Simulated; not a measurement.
**Geometry relaxation of Ge$_{2}$Pt (part 2 of 2)**

Ge$_{2}$Pt (Pnnm, 6 atoms in the cell); DFT PBE, scalar-relativistic, plane waves, PAW, no spin polarisation; cutoff 420 eV, 6×6×12 k-mesh, Gaussian smearing of 0.1 eV. The structure derives from an entry of the Crystallography Open Database.

Geometry of the input (Å; fractional positions):
```
5.7790  0.0000  0.0000
0.0000  6.1970  0.0000
0.0000  0.0000  2.9140
Ge 0.1700  0.6250  0.0000
Ge 0.8300  0.3750  0.0000
Ge 0.3300  0.1250  0.5000
Ge 0.6700  0.8750  0.5000
Pt 0.0000  0.0000  0.0000
Pt 0.5000  0.5000  0.5000
```

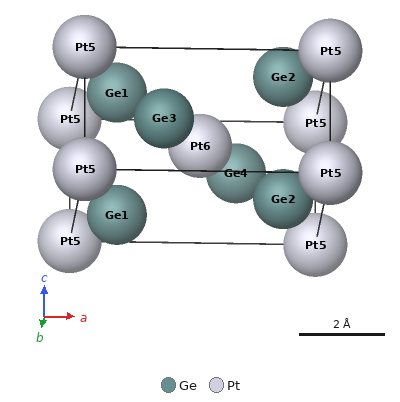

*The geometry at step 3 of the log (spheres-only view of the cell of the calculation, seen at an oblique angle; atoms are numbered from 1 in the order of the input).*

### Log, continued
```
SCF iter   1: F=—  HF=-42228.009806 eV  |F-HF|=—  |Δ(HF+E_count)|=         —  Δρ=5.30e-4  dr2=1.04e-4  ethr=1.86e-7  ⟨swp⟩=2.8  Hψ=26152  notcnv=0
preconditioner: auto → Kerker (q_TF=auto, 2.650 Å⁻¹)  [metal: Δε(μ)=0.016 eV  Ē_g=19.227 eV  σ=0.100 eV  W_gap=0.09  n_scr=38 (ndim 8)  ℏωp=30.9 eV  f_vac=0.000  D(μ)=2.21/eV (n_scr^D=8)]
SCF iter   2: F=—  HF=-42228.009801 eV  |F-HF|=—  |Δ(HF+E_count)|=   5.41e-6  Δρ=2.84e-4  dr2=3.29e-5  ethr=1.13e-7  ⟨swp⟩=1.0  Hψ=6272  notcnv=0
SCF iter   3: F=—  HF=-42228.009827 eV  |F-HF|=—  |Δ(HF+E_count)|=   2.65e-5  Δρ=3.31e-5  dr2=1.08e-6  ethr=3.57e-8  ⟨swp⟩=2.5  Hψ=10613  notcnv=0
SCF iter   4: F=—  HF=-42228.009827 eV  |F-HF|=—  |Δ(HF+E_count)|=   5.26e-8  Δρ=7.10e-6  dr2=5.60e-8  ethr=1.17e-9  ⟨swp⟩=1.6  Hψ=6661  notcnv=0
iter 5 did not close the SCF: its close was put off for the readings that it lacked (scf_convergence_deferred on its scf_iter line)
SCF iter   5: F=-42228.009827 eV  HF=-42228.009827 eV  |F-HF|=3.33e-9  |Δ(HF+E_count)|=   7.68e-9  Δρ=1.94e-6  dr2=5.17e-9  ethr=6.09e-11  ⟨swp⟩=2.0  Hψ=10530  notcnv=0
SCF iter   6: F=-42228.009827 eV  HF=-42228.009827 eV  |F-HF|=2.20e-9  |Δ(HF+E_count)|=  8.73e-11  Δρ=1.02e-6  dr2=1.19e-9  ethr=5.62e-12  ⟨swp⟩=4.2  Hψ=30079  notcnv=0
SCF 5 converged in 6 iterations: F = -42228.009827 eV  dr2 = 1.19e-9
relax step   5: F+E_penalty+E_count = -42228.00982723 eV  Δ(F+E_penalty+E_count) = +1.799e-6 eV  max|allowed force component| = 2.763e-3 eV/Å  Δτ_max = 0.0055 Å  P = +0.016 GPa  Ω = 109.524 Å³  energy of the carried Pulay correction = -1.761e-3 eV  (6 SCF iters, dr2 threshold 5.01e-8 eV, accepted)
Crystal: 6 atoms, lattice volume = 109.547 Å³
iter 1 solved again at ethr=9.56e-8 eV; its pass at ethr=3.10e-3 eV (dr2=8.80e-5 eV) is discarded
SCF iter   1: F=—  HF=-42228.009919 eV  |F-HF|=—  |Δ(HF+E_count)|=         —  Δρ=3.01e-4  dr2=5.45e-5  ethr=9.56e-8  ⟨swp⟩=2.6  Hψ=25584  notcnv=0
preconditioner: auto → Kerker (q_TF=auto, 2.650 Å⁻¹)  [metal: Δε(μ)=0.010 eV  Ē_g=19.227 eV  σ=0.100 eV  W_gap=0.06  n_scr=38 (ndim 8)  ℏωp=30.9 eV  f_vac=0.000  D(μ)=2.20/eV (n_scr^D=8)]
SCF iter   2: F=—  HF=-42228.009954 eV  |F-HF|=—  |Δ(HF+E_count)|=   3.44e-5  Δρ=1.62e-4  dr2=1.77e-5  ethr=5.92e-8  ⟨swp⟩=1.0  Hψ=6272  notcnv=0
SCF iter   3: F=—  HF=-42228.009947 eV  |F-HF|=—  |Δ(HF+E_count)|=   7.09e-6  Δρ=2.15e-5  dr2=6.73e-7  ethr=1.92e-8  ⟨swp⟩=1.0  Hψ=6302  notcnv=0
SCF iter   4: F=—  HF=-42228.009947 eV  |F-HF|=—  |Δ(HF+E_count)|=   1.11e-7  Δρ=4.75e-6  dr2=4.28e-8  ethr=7.31e-10  ⟨swp⟩=2.9  Hψ=10359  notcnv=0
iter 5 did not close the SCF: its close was put off for the readings that it lacked (scf_convergence_deferred on its scf_iter line)
SCF iter   5: F=-42228.009947 eV  HF=-42228.009947 eV  |F-HF|=4.05e-9  |Δ(HF+E_count)|=  9.97e-10  Δρ=1.74e-6  dr2=5.12e-9  ethr=4.65e-11  ⟨swp⟩=2.0  Hψ=10025  notcnv=0
SCF iter   6: F=-42228.009947 eV  HF=-42228.009947 eV  |F-HF|=2.16e-9  |Δ(HF+E_count)|=  1.96e-10  Δρ=9.70e-7  dr2=8.28e-10  ethr=5.57e-12  ⟨swp⟩=4.0  Hψ=32212  notcnv=0
SCF 6 converged in 6 iterations: F = -42228.009947 eV  dr2 = 8.28e-10
relax step   6: F+E_penalty+E_count = -42228.00994663 eV  Δ(F+E_penalty+E_count) = -1.194e-4 eV  max|allowed force component| = 1.052e-3 eV/Å  Δτ_max = 0.0027 Å  P = +0.004 GPa  Ω = 109.547 Å³  energy of the carried Pulay correction = -1.768e-3 eV  (6 SCF iters, dr2 threshold 3.65e-8 eV, accepted)
Basis set: ecut = 420 eV, 2109 PW (Γ), exchange–correlation on 80×90×48 points (8 copies of the dense FFT grid, shifted against one another)
Initial wavefunctions: pseudopotential atomic-orbital guess (no wavefunctions were taken with the density)
iter 1 solved again at ethr=1.02e-7 eV; its pass at ethr=3.10e-3 eV (dr2=9.37e-5 eV) is discarded
SCF iter   1: F=—  HF=-42228.000160 eV  |F-HF|=—  |Δ(HF+E_count)|=         —  Δρ=1.28e-3  dr2=4.10e-5  ethr=1.02e-7  ⟨swp⟩=3.0  Hψ=35259  notcnv=0
preconditioner: auto → Kerker (q_TF=auto, 2.650 Å⁻¹)  [metal: Δε(μ)=0.011 eV  Ē_g=19.227 eV  σ=0.100 eV  W_gap=0.06  n_scr=38 (ndim 8)  ℏωp=30.9 eV  f_vac=0.000  D(μ)=2.20/eV (n_scr^D=8)]
SCF iter   2: F=—  HF=-42228.008702 eV  |F-HF|=—  |Δ(HF+E_count)|=   8.54e-3  Δρ=6.48e-4  dr2=1.01e-5  ethr=4.45e-8  ⟨swp⟩=2.0  Hψ=8296  notcnv=0
SCF iter   3: F=—  HF=-42228.011607 eV  |F-HF|=—  |Δ(HF+E_count)|=   2.90e-3  Δρ=2.89e-5  dr2=6.52e-8  ethr=1.10e-8  ⟨swp⟩=2.0  Hψ=8269  notcnv=0
SCF iter   4: F=—  HF=-42228.011613 eV  |F-HF|=—  |Δ(HF+E_count)|=   6.10e-6  Δρ=4.60e-6  dr2=1.75e-8  ethr=7.08e-11  ⟨swp⟩=2.0  Hψ=11205  notcnv=0
SCF iter   5: F=—  HF=-42228.011613 eV  |F-HF|=—  |Δ(HF+E_count)|=   1.96e-9  Δρ=2.06e-6  dr2=6.98e-9  ethr=1.90e-11  ⟨swp⟩=2.0  Hψ=8528  notcnv=0
SCF iter   6: F=—  HF=-42228.011613 eV  |F-HF|=—  |Δ(HF+E_count)|=   1.56e-9  Δρ=9.96e-7  dr2=2.16e-9  ethr=7.59e-12  ⟨swp⟩=1.0  Hψ=6272  notcnv=0
SCF iter   7: F=—  HF=-42228.011613 eV  |F-HF|=—  |Δ(HF+E_count)|=  1.89e-10  Δρ=2.80e-7  dr2=1.76e-10  ethr=2.34e-12  ⟨swp⟩=1.9  Hψ=6796  notcnv=0
SCF iter   8: F=-42228.011613 eV  HF=-42228.011613 eV  |F-HF|=1.46e-11  |Δ(HF+E_count)|=    0.00e0  Δρ=2.53e-8  dr2=8.49e-13  ethr=1.00e-12  ⟨swp⟩=5.0  Hψ=23840  notcnv=0
SCF 7 converged in 8 iterations: F = -42228.011613 eV  dr2 = 8.49e-13
relax step   7: F+E_penalty+E_count = -42228.01161333 eV  Δ(F+E_penalty+E_count) = -1.667e-3 eV  max|allowed force component| = 9.332e-4 eV/Å  Δτ_max = 0.0000 Å  P = +0.000 GPa  Ω = 109.547 Å³  stress off target by 6.31e-3 GPa  SCF on the basis re-selected at this cell (its energy is not comparable with the rows above)  (8 SCF iters)
basis re-selected at this cell: Δ(F+E_penalty+E_count) = -1.667e-3 eV, ΔP = -0.003 GPa vs the last step (what re-selecting the basis moved, of the pressure what is left beyond the Pulay correction that the steps carried, after the strain that the cell walked since its last selection, with what the two solves' SCF thresholds leave and, on support functions, any second-order correction that the steps lacked; it is no measure of the basis error at this ecutwfc). The dense FFT grid was sized anew with the basis: this SCF ran on 40×45×24 points, the steps before it on 40×45×20, so part of this shift can come from that change (see relax.cell in the input reference). This SCF's stress stands 6.31e-3 GPa from its target on what of the cell is left free (relax.cell.stress_tol is 5.00e-2 GPa) and its largest allowed force component is 9.33e-4 eV/Å (relax.f_tol is 5.00e-3 eV/Å): within both
SCF converged after 8 iterations
Free energy (F): -42228.011613 eV
Harris-Foulkes:  -42228.011613 eV  (|F-HF|=1.46e-11)
Internal energy: -42228.000592 eV  (E = F + TS)
E sigma→0 (E₀):  -42228.006103 eV
Entropy (-TS):   -0.011021 eV (-1.837 meV/atom)
Fermi energy:    13.620016 eV
--- Per-component energies (eV) ---
  E_band       = -916.826390
  E_kinetic    = 1719.324900
  E_local      = -12625.253550  (includes V_loc(G=0)·N_el)
  E_nonlocal   = 2066.902606
  E_hartree    = 5304.443923
  E_xc         = -826.970104
  E_vxc        = -865.610365  (∫ρ·V_xc dr)
  E_paw        = -26983.256427  (= ΣΔE_a)
  E_vpaw       = -1821.079662  (= ΣTr[D̂ρ^β])
  E_aug_tail   = 0.001843  (compensation charges beyond the density's cutoff)
  E_ewald      = -10883.193784
  E_smearing   = -0.011021  (= −TS)
  E_closure    = 0.000000  (closes the sum)
  Σ components = -42228.011613   (vs F -42228.011613, Δ=0.00e0)
--- Forces (eV/Å), atoms counted from 1 ---
  atom   1  Ge    -0.00093317    -0.00016545    -0.00000000
  atom   2  Ge     0.00093317     0.00016545     0.00000000
  atom   3  Ge     0.00093317    -0.00016545     0.00000000
  atom   4  Ge    -0.00093317     0.00016545    -0.00000000
  atom   5  Pt    -0.00000000    -0.00000000     0.00000000
  atom   6  Pt     0.00000000    -0.00000000     0.00000000
  max |Σ_I F_I| component: 2.84e-29 eV/Å
--- Stress (GPa, compression-positive) ---
       -0.001035       0.000000       0.000000
        0.000000      -0.004677      -0.000000
        0.000000      -0.000000       0.006308
  P = ⅓ Tr σ = 0.0002 GPa (0.002 kbar)
--- Band table (eV; the first three rows and the last of 112) ---
  k-point 0: bands = ["-85.1155", "-85.1155", "-39.4276", "-39.4272", "-39.2995", "-39.2991", "-39.2604", "-39.2604", "-10.9135", "-10.9090", "-10.8429", "-10.8414", "-10.8222", "-10.8148", "-10.8110", "-10.8046", "-10.7861", "-10.7844", "-10.7824", "-10.7774", "-10.7746", "-10.7680", "-10.7581", "-10.7579", "-10.7264", "-10.7176", "-10.6939", "-10.6861", "1.4479", "3.6093", "5.4045", "5.4155", "7.0431", "7.9644", "8.2408", "9.3113", "9.5411", "10.3183", "10.5399", "10.5661", "10.6181", "11.2579", "11.3241", "11.3243", "11.4907", "11.6780", "15.1350", "17.5581", "18.9220", "19.0629", "19.4809", "19.5647", "20.0086", "21.8190", "21.9581", "21.9985"]
  k-point 1: bands = ["-85.1152", "-85.1152", "-39.4269", "-39.4265", "-39.2989", "-39.2985", "-39.2674", "-39.2674", "-10.9091", "-10.9047", "-10.8374", "-10.8358", "-10.8248", "-10.8177", "-10.8088", "-10.8027", "-10.7882", "-10.7844", "-10.7839", "-10.7771", "-10.7770", "-10.7707", "-10.7599", "-10.7593", "-10.7257", "-10.7172", "-10.6933", "-10.6859", "1.5657", "3.7122", "5.4555", "5.4800", "7.2157", "8.0412", "8.3788", "9.3623", "9.5665", "9.9331", "10.3371", "10.4013", "11.0566", "11.1267", "11.3222", "11.4189", "11.5254", "11.9849", "15.1152", "16.6496", "18.5112", "19.0429", "19.0917", "19.6228", "20.2139", "20.6960", "20.8734", "21.6904"]
  k-point 2: bands = ["-85.1146", "-85.1146", "-39.4251", "-39.4247", "-39.2973", "-39.2969", "-39.2864", "-39.2864", "-10.8975", "-10.8934", "-10.8316", "-10.8250", "-10.8227", "-10.8207", "-10.8027", "-10.7973", "-10.7930", "-10.7893", "-10.7833", "-10.7828", "-10.7781", "-10.7765", "-10.7644", "-10.7629", "-10.7239", "-10.7162", "-10.6918", "-10.6854", "1.9154", "4.0134", "5.5975", "5.6608", "7.7178", "8.2640", "8.7323", "9.3800", "9.5368", "9.5995", "10.0250", "10.3833", "10.8870", "10.9906", "11.3014", "11.6118", "12.0240", "12.5180", "14.7234", "15.4350", "16.8361", "18.4553", "18.7704", "19.5538", "19.6115", "19.8456", "20.7922", "20.8613"]
  k-point 111: bands = ["-85.1121", "-85.1121", "-39.4173", "-39.4173", "-39.3641", "-39.3641", "-39.2906", "-39.2906", "-10.8617", "-10.8617", "-10.8530", "-10.8530", "-10.8180", "-10.8180", "-10.8011", "-10.8011", "-10.7937", "-10.7937", "-10.7797", "-10.7797", "-10.7601", "-10.7601", "-10.7528", "-10.7528", "-10.7156", "-10.7156", "-10.6823", "-10.6823", "5.0329", "5.0329", "6.8069", "6.8069", "8.3263", "8.3263", "8.4176", "8.4176", "9.6708", "9.6708", "9.8482", "9.8482", "10.5997", "10.5997", "11.1032", "11.1032", "13.3412", "13.3412", "14.6025", "14.6025", "16.6291", "16.6291", "17.6293", "17.6293", "18.7138", "18.7138", "19.7635", "19.7635"]
--- Relaxed structure (6 steps of the walk, 6 accepted, 1 SCFs on fresh bases) ---
  F+E_penalty+E_count = -42228.01161333 eV   max|allowed force component| = 9.332e-4 eV/Å   (the final SCF, on the basis selected at the relaxed cell)
  cell:  # Å, volume = 109.5474 Å³
    - [5.824824786567196, -2.3640242874965323e-34, 3.4278352168699715e-33]
    - [-2.5350161809337274e-34, 6.2729746560208115, 1.4145369298931078e-17]
    - [1.7284498740195707e-33, 6.651542058590474e-18, 2.9980981545445697]
  atoms:
    - { symbol: Ge, position: [0.16928507669923445, 0.6276623250502005, 3.1429195279440126e-19] }
    - { symbol: Ge, position: [0.8307149233007657, 0.3723376749497996, -3.1429195279440203e-19] }
    - { symbol: Ge, position: [0.3307149233007656, 0.12766232505020048, 0.5] }
    - { symbol: Ge, position: [0.6692850766992345, 0.8723376749497996, 0.5] }
    - { symbol: Pt, position: [1.3445432721023445e-19, 2.3327463234586837e-20, 2.8560398091358246e-36] }
    - { symbol: Pt, position: [0.5, 0.5, 0.5] }
```

### Trajectory as extended XYZ (Å, eV, eV/Å), 7 frames, from step=1 to step=7
```
6
Lattice="5.7790 0.0000 0.0000 0.0000 6.1970 0.0000 0.0000 0.0000 2.9140" Properties=species:S:1:pos:R:3:forces:R:3 step=1 energy=-42227.90222 pressure_GPa=6.47
Ge    0.9824    3.8731    0.0000   -0.3124   0.1568   0.0000
Ge    4.7966    2.3239    0.0000    0.3124  -0.1568   0.0000
Ge    1.9071    0.7746    1.4570    0.3124   0.1568   0.0000
Ge    3.8719    5.4224    1.4570   -0.3124  -0.1568   0.0000
Pt    0.0000    0.0000    0.0000    0.0000   0.0000   0.0000
Pt    2.8895    3.0985    1.4570    0.0000   0.0000   0.0000
6
Lattice="5.8399 0.0000 0.0000 0.0000 6.3173 0.0000 0.0000 0.0000 3.0357" Properties=species:S:1:pos:R:3:forces:R:3 step=2 energy=-42227.98511 pressure_GPa=-2.49
Ge    0.9833    3.9555    0.0000    0.1759   0.1146   0.0000
Ge    4.8566    2.3618    0.0000   -0.1759  -0.1146   0.0000
Ge    1.9367    0.7968    1.5179   -0.1759   0.1146   0.0000
Ge    3.9032    5.5205    1.5179    0.1759  -0.1146   0.0000
Pt    0.0000    0.0000    0.0000    0.0000   0.0000   0.0000
Pt    2.9200    3.1586    1.5179    0.0000   0.0000   0.0000
6
Lattice="5.8230 0.0000 0.0000 0.0000 6.2769 0.0000 0.0000 0.0000 3.0059" Properties=species:S:1:pos:R:3:forces:R:3 step=3 energy=-42228.00872 pressure_GPa=-0.31
Ge    0.9857    3.9337    0.0000    0.0300   0.0586   0.0000
Ge    4.8373    2.3433    0.0000   -0.0300  -0.0586   0.0000
Ge    1.9258    0.7952    1.5029   -0.0300   0.0586   0.0000
Ge    3.8972    5.4817    1.5029    0.0300  -0.0586   0.0000
Pt    0.0000    0.0000    0.0000    0.0000   0.0000   0.0000
Pt    2.9115    3.1385    1.5029    0.0000   0.0000   0.0000
6
Lattice="5.8236 0.0000 0.0000 0.0000 6.2702 0.0000 0.0000 0.0000 2.9992" Properties=species:S:1:pos:R:3:forces:R:3 step=4 energy=-42228.00983 pressure_GPa=0.06
Ge    0.9867    3.9328    0.0000   -0.0027   0.0219   0.0000
Ge    4.8369    2.3374    0.0000    0.0027  -0.0219   0.0000
Ge    1.9251    0.7977    1.4996    0.0027   0.0219   0.0000
Ge    3.8985    5.4725    1.4996   -0.0027  -0.0219   0.0000
Pt    0.0000    0.0000    0.0000    0.0000   0.0000   0.0000
Pt    2.9118    3.1351    1.4996    0.0000   0.0000   0.0000
6
Lattice="5.8172 0.0000 0.0000 0.0000 6.2820 0.0000 0.0000 0.0000 2.9971" Properties=species:S:1:pos:R:3:forces:R:3 step=5 energy=-42228.00983 pressure_GPa=0.02
Ge    0.9831    3.9452    0.0000    0.0009  -0.0028   0.0000
Ge    4.8341    2.3368    0.0000   -0.0009   0.0028   0.0000
Ge    1.9255    0.8042    1.4985   -0.0009  -0.0028   0.0000
Ge    3.8917    5.4778    1.4985    0.0009   0.0028   0.0000
Pt    0.0000    0.0000    0.0000    0.0000   0.0000   0.0000
Pt    2.9086    3.1410    1.4985    0.0000   0.0000   0.0000
6
Lattice="5.8248 0.0000 0.0000 0.0000 6.2730 0.0000 0.0000 0.0000 2.9981" Properties=species:S:1:pos:R:3:forces:R:3 step=6 energy=-42228.00995 pressure_GPa=0.00
Ge    0.9861    3.9373    0.0000   -0.0011  -0.0001   0.0000
Ge    4.8388    2.3357    0.0000    0.0011   0.0001   0.0000
Ge    1.9264    0.8008    1.4990    0.0011  -0.0001   0.0000
Ge    3.8985    5.4722    1.4990   -0.0011   0.0001   0.0000
Pt    0.0000    0.0000    0.0000    0.0000   0.0000   0.0000
Pt    2.9124    3.1365    1.4990    0.0000   0.0000   0.0000
6
Lattice="5.8248 0.0000 0.0000 0.0000 6.2730 0.0000 0.0000 0.0000 2.9981" Properties=species:S:1:pos:R:3:forces:R:3 step=7 energy=-42228.01161 pressure_GPa=0.00
Ge    0.9861    3.9373    0.0000   -0.0009  -0.0002   0.0000
Ge    4.8388    2.3357    0.0000    0.0009   0.0002   0.0000
Ge    1.9264    0.8008    1.4990    0.0009  -0.0002   0.0000
Ge    3.8985    5.4722    1.4990   -0.0009   0.0002   0.0000
Pt    0.0000    0.0000    0.0000    0.0000   0.0000   0.0000
Pt    2.9124    3.1365    1.4990    0.0000   0.0000   0.0000
```

### Results in brief

| quantity | value |
| --- | --- |
| outcome | converged |
| space group (tolerance 0.01 Å) | Pnnm (58) |
| electrons treated | 92 |
| free energy | −42228.0116 eV |
| Fermi energy | 13.620 eV |
| gap on the k-point mesh | none (metallic) |
| pressure | 0.00 GPa |
| final volume | 109.55 Å³ |
| largest force (length of the vector) at the end | 0.001 eV/Å |
| final cell | a = 5.825 Å, b = 6.273 Å, c = 2.998 Å, α = 90.00°, β = 90.00°, γ = 90.00° |
| hardware | 1 thread of AMD EPYC (Zen 3), 32 GiB of memory available, shared host |
| wall time | 3.5 min |
| peak memory | 0.78 GiB |

### Remarks

Spin–orbit coupling is left out, which matters for Pt.
